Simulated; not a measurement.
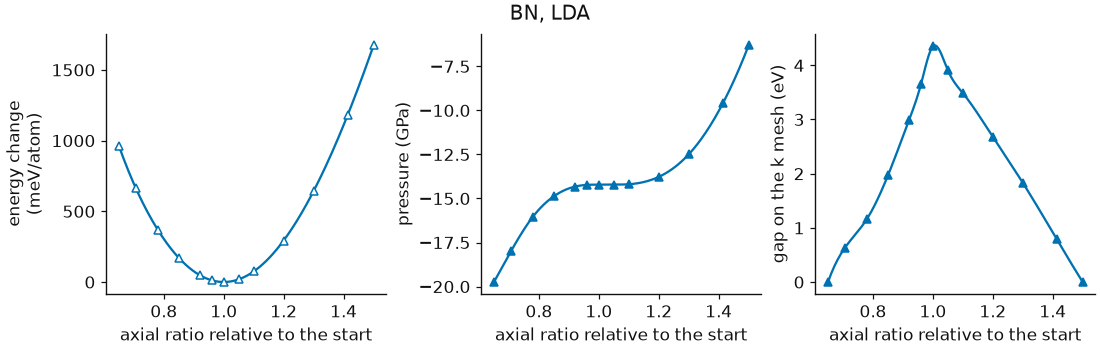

The figure shows the energy change, pressure and gap on the k mesh against relative axial ratio for BN, space group F-43m (No. 216).

Cell as given: a = 2.564 Å, b = 2.564 Å, c = 2.564 Å, α = 60.00°, β = 60.00°, γ = 60.00°; 2 atoms.

Computed with an electronic-structure code: deformation of a crystal at fixed volume, lengths along the axis scaled against those across it, fractional coordinates fixed, by plane-wave density functional theory with PAW datasets, free energies less that of the undisturbed cell, pressure positive in compression; scalar-relativistic. Level: LDA, no spin polarisation.

wave cutoff 420 eV; k mesh 12×12×12; occupations Gaussian; smearing width 0.05 eV; k shift (0, 0, 0) (mesh steps); start as given; path tetragonal; axis direction (0, 0, 1) (Cartesian unit vector).

Tabulate the plotted points.

| axial ratio relative to the start | energy change (meV/atom) | pressure (GPa) | gap on the k mesh (eV) |
| --- | --- | --- | --- |
| 0.650 | 963 | −19.7 | 0.000 |
| 0.707 | 662 | −18.0 | 0.637 |
| 0.780 | 369 | −16.0 | 1.165 |
| 0.850 | 171 | −14.9 | 1.968 |
| 0.920 | 49 | −14.3 | 2.983 |
| 0.960 | 12 | −14.2 | 3.646 |
| 1.000 | 0 | −14.2 | 4.350 |
| 1.050 | 19 | −14.2 | 3.908 |
| 1.100 | 75 | −14.2 | 3.487 |
| 1.200 | 293 | −13.8 | 2.680 |
| 1.300 | 643 | −12.5 | 1.832 |
| 1.414 | 1182 | −9.6 | 0.786 |
| 1.500 | 1673 | −6.3 | 0.000 |

Keep in mind: gap closes along the scan on a mesh chosen for the insulator; reference crystal is not relaxed.

Run times: 13 of the runs behind this (LDA single point; inputs of 2 atoms) needed 1.6 to 3.3 s of wall time each (median 3.2 s), on one thread (processor not recorded). The program was a development build.
